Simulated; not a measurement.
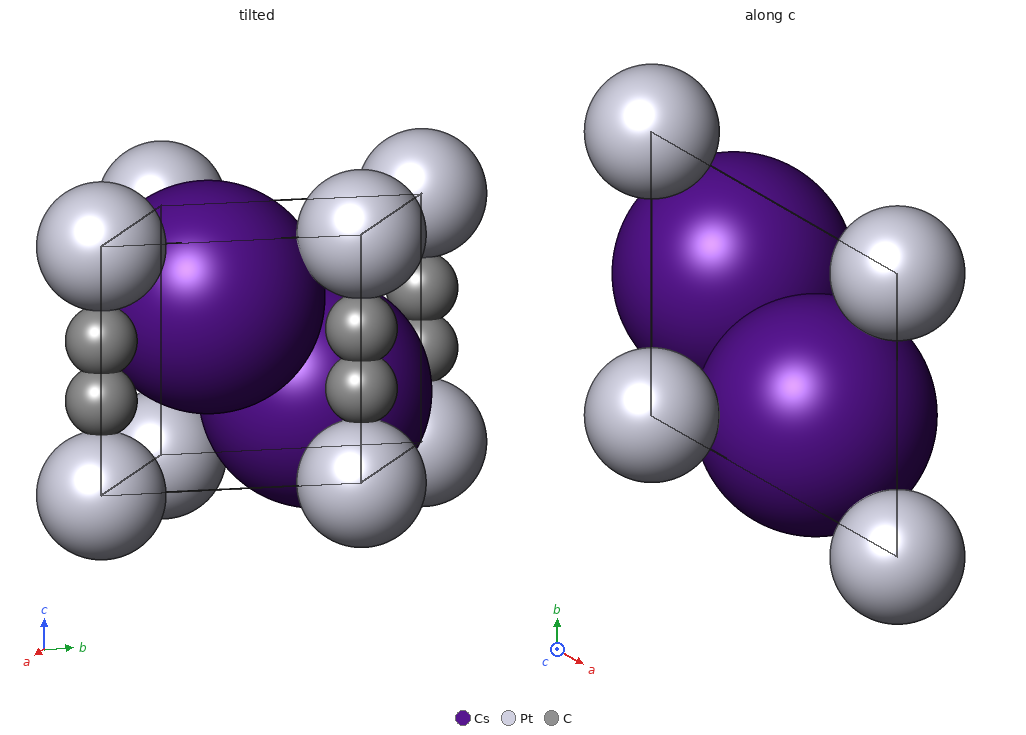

Shown here is a space-filling view of the crystal, taken slightly off an axis and along the c axis. Thin lines show the conventional unit cell, with boundary atoms drawn in all their periodic places.

Cs$_{2}$PtC$_{2}$, space group P-3m1 (No. 164), a = 5.661 Å, b = 5.661 Å, c = 5.230 Å, α = 90.00°, β = 90.00°, γ = 120.00°. Provenance: a structure listed in the Materials Project. The cell was then strained or its atoms displaced on purpose. It went into a calculation with the program.

This one geometry was computed with an electronic-structure code (DFT, plane waves, PAW) at three levels of theory: HSE06, r2SCAN and PBE. It was relaxed with r2SCAN and then strained.

> How does the band gap change with the level of theory?

PBE: a gap of 1.26 eV, indirect; r2SCAN: a gap of 1.40 eV, indirect; HSE06: a gap of 1.99 eV, indirect.

> Collect the results in a table.

| level | cutoff (eV) | k-mesh of the run's cell | gap (eV) | pressure (GPa) |
| --- | --- | --- | --- | --- |
| HSE06 | 420 | 6×6×4 | 1.99 | 0.3 |
| r2SCAN | 500 | 6×6×6 | 1.40 | 0.1 |
| PBE | 420 | 6×6×6 | 1.26 | 1.1 |

Gaps are taken on the k-mesh, the band path or extra points of each run.

Wall time of the runs with 5 atoms in the input: PBE single point, 3.4 s; r2SCAN single point, 6.3 s; HSE06 single point, 3.1 min. They ran on 4 threads of Arm Neoverse V1. The times give a sense of scale, and aren't a controlled comparison. The hosts were shared, so the times are rough. The program was a development build.
